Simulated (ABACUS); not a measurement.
**NbRh: 7 runs along one coordinate**

System: NbRh (P4/mmm, 2 atoms in the cell).
Method: Kohn-Sham DFT of a periodic cell, PBE, PseudoDojo NC SR 0.4.1 PBE standard, no spin polarisation (ABACUS 3.10.1).

The 7 runs differ only in the geometry, by an even scaling of the cell at fixed fractional positions. The structure derives from an entry of the Crystallography Open Database.

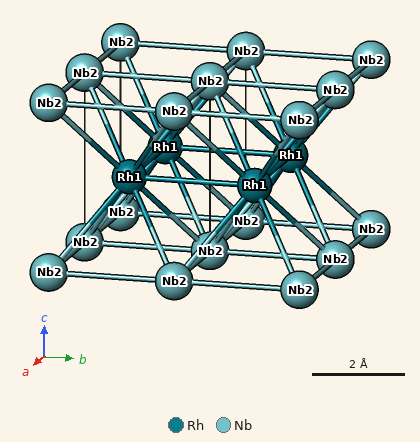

Figure 1. The structure of run 4 (ball-and-stick view of the cell of the calculation, repeated 2 × 2 × 1, seen slightly off an axis; atoms are numbered from 1 in the order of the input).

### Input of run 4
```
INPUT_PARAMETERS
suffix              NbRh
calculation         scf
basis_type          pw
pseudo_dir          ./
symmetry            1
dft_functional      pbe
ecutwfc             89
pseudo_rcut         10
nspin               1
nbands              19
ks_solver           dav
smearing_method     fd
smearing_sigma      0.00367493
scf_thr             1e-08
scf_nmax            100
mixing_type         broyden
mixing_beta         0.7
cal_force           1
cal_stress          1
kpar                4
```

### File STRU of run 4
```
ATOMIC_SPECIES
Rh 102.9055 Rh.upf
Nb 92.9064 Nb.upf

LATTICE_CONSTANT
1.8897261246

LATTICE_VECTORS
2.8420000000 0.0000000000 0.0000000000
0.0000000000 2.8420000000 0.0000000000
0.0000000000 0.0000000000 3.8090000000

ATOMIC_POSITIONS
Direct

Rh
0.0
1
0.5000000000 0.5000000000 0.5000000000 1 1 1

Nb
0.0
1
0.0000000000 0.0000000000 0.0000000000 1 1 1
```

### File KPT of run 4
```
K_POINTS
0
Gamma
9 9 7 0 0 0
```

Command:
```bash
OMP_NUM_THREADS=1 mpirun -np 4 abacus > log
```

Run 3 differs from it as follows:
```diff
-2.8420000000 0.0000000000 0.0000000000
-0.0000000000 2.8420000000 0.0000000000
-0.0000000000 0.0000000000 3.8090000000
+2.8229255998 0.0000000000 0.0000000000
+0.0000000000 2.8229255998 0.0000000000
+0.0000000000 0.0000000000 3.7834354713
```

### Results, with one run withheld

| run | volume per atom (Å³) | free energy per atom, from the lowest run given (meV) | pressure (GPa) |
| --- | --- | --- | --- |
| 1 | 14.460 | 103.98 | 25.50 |
| 2 | 14.767 | 61.37 | 18.89 |
| 3 | 15.075 | ? | ? |
| 4 | 15.383 | 11.12 | 7.58 |
| 5 | 15.690 | 1.17 | 2.78 |
| 6 | 15.998 | 0.00 | −1.55 |
| 7 | 16.306 | 6.73 | −5.46 |

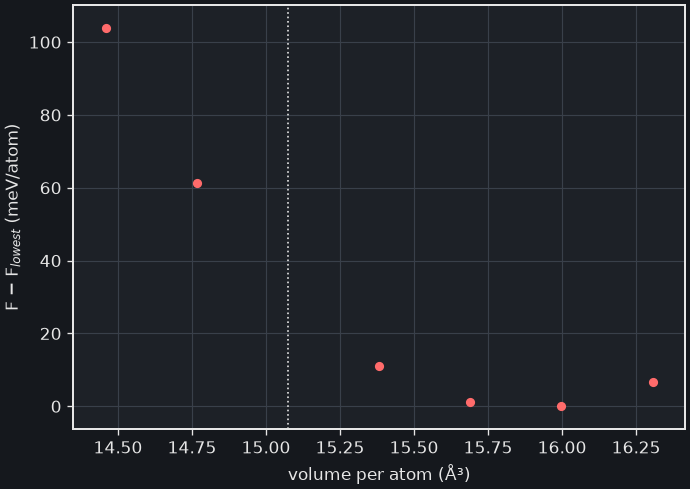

Figure 2. Free energy per atom of the runs given; the dotted line marks run 3.

Fit the runs given and predict run 3.

A cubic polynomial in V^(−2/3) (the Birch–Murnaghan form), fitted to the 6 runs given, misses them by at most 0.03 meV per atom. With x = V^(−2/3) − 0.16148 Å⁻², it reads F = 9.8152 + 6396.9 x + 9.9516e+05 x² + 1.6538e+06 x³ (meV per atom). At run 3 it gives 30.79 meV per atom, and the run itself gives 30.82. The slope of the fit gives a pressure −dF/dV of 12.98 GPa there, and the run prints 12.93 GPa. The fit has its minimum at 15.886 Å³ per atom, where V d²F/dV² gives 220 GPa. Cell shape and fractional positions are held, so this is the stiffness under even scaling; the relaxed bulk modulus wasn't computed.

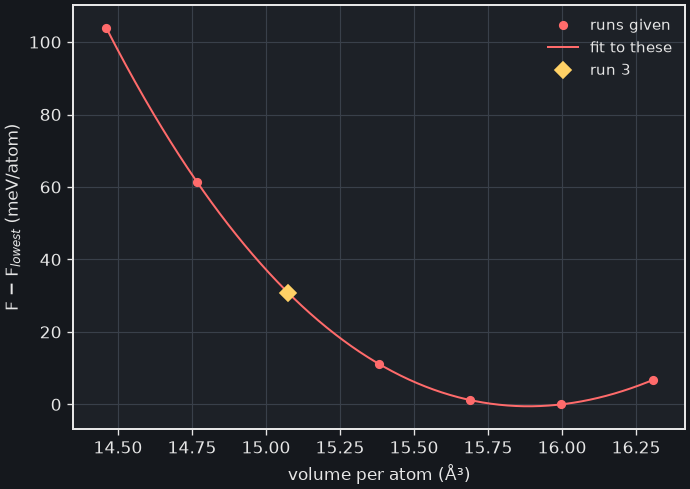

Figure 3. The fit and the withheld run.

### Some lines of the output (run 3)
```
[...]
                             Volume (A^3) = 30.1498
 E_Fermi        1.6323227004         22.2088896997
 E_Fermi        1.5615042693         21.2453555133
 E_Fermi        1.5799937739         21.4969181296
 E_Fermi        1.5760145745         21.4427783446
 E_Fermi        1.5743223871         21.4197549529
 E_Fermi        1.5743086346         21.4195678411
 E_Fermi        1.5743922917         21.4207060544
 E_KS(sigma->0) -359.2066018876      -4887.2565448893
 E_Fermi        1.5743707802         21.4204133749
 final etot is -4887.2624948 eV
 EFERMI = 21.420413375 eV
 TOTAL-PRESSURE: 129.326067 KBAR
 !FINAL_ETOT_IS -4887.2624947671893096 eV
```

Timing: 7 timed runs behind this (PBE equation of state; inputs of 2 atoms) needed 13 to 24 s of wall time each (median 22 s), on 4 MPI ranks of AMD EPYC 7R43 (Zen 3). The hosts were shared with other jobs, which can slow a run.
